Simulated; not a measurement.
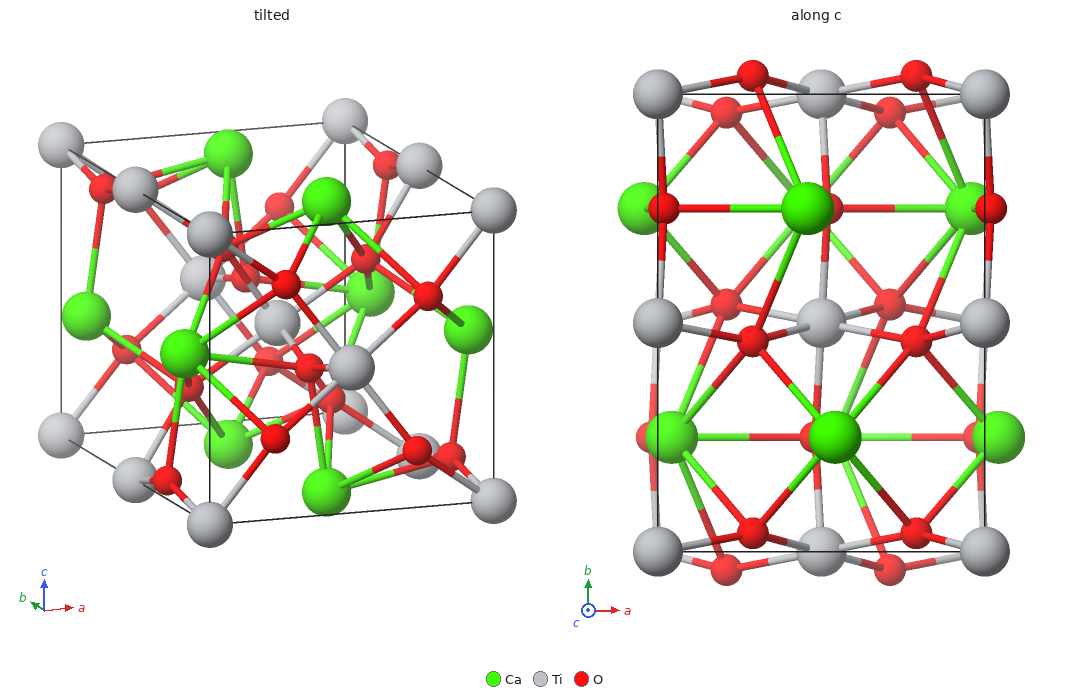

Structure drawing (ball-and-stick), viewed slightly off an axis and along the c axis. The frame is the conventional unit cell; atoms at its boundary are shown with their periodic copies.

CaTiO3, space group Pnma (No. 62), a = 5.451 Å, b = 7.624 Å, c = 5.361 Å, α = 90.00°, β = 90.00°, γ = 90.00°. The initial geometry was a structure listed in the Materials Project. Earlier steps of the study may have refined or changed the cell and positions. It went into a calculation with the program.

This one geometry was computed with an electronic-structure code (DFT, plane waves, PAW) at four levels of theory: HSE06, r2SCAN, PBE0 and PBE. It was relaxed beforehand with r2SCAN.

> Which level gives the highest pressure at this volume, and what does that say about its equilibrium volume?

Highest: PBE (4.4 GPa), which points to the largest equilibrium volume. Lowest, with the smallest volume: HSE06 (-1.5 GPa) and PBE0 (-1.6 GPa). Levels within 0.5 GPa of each other can't be told apart.

> How does the band gap change with the level of theory?

PBE: a gap of 2.44 eV, direct; r2SCAN: a gap of 2.83 eV, direct; HSE06: a gap of 3.92 eV, direct; PBE0: a gap of 4.65 eV, direct.

> Collect the results in a table.

| level | cutoff (eV) | k-mesh of the run's cell | gap (eV) | pressure (GPa) |
| --- | --- | --- | --- | --- |
| HSE06 | 420 | 4×2×4 | 3.92 | -1.5 |
| r2SCAN | 500 | 6×4×6 | 2.83 | 0.0 |
| PBE0 | 420 | 4×2×4 | 4.65 | -1.6 |
| PBE | 420 | 6×4×6 | 2.44 | 4.4 |

Gaps are taken on the k-mesh, the band path or extra points of each run.

Wall-clock times with 20 atoms in the input: r2SCAN single point, 11 s; PBE band structure, 12 s; PBE0 single point, 1.7 min; HSE06 single point, 2.5 min. They ran on one NVIDIA H100 GPU, with 2 threads of AMD EPYC 7R13 (Zen 3). Each time covers all that its run computed. The hosts were shared, so the times are rough. The program was a development build.
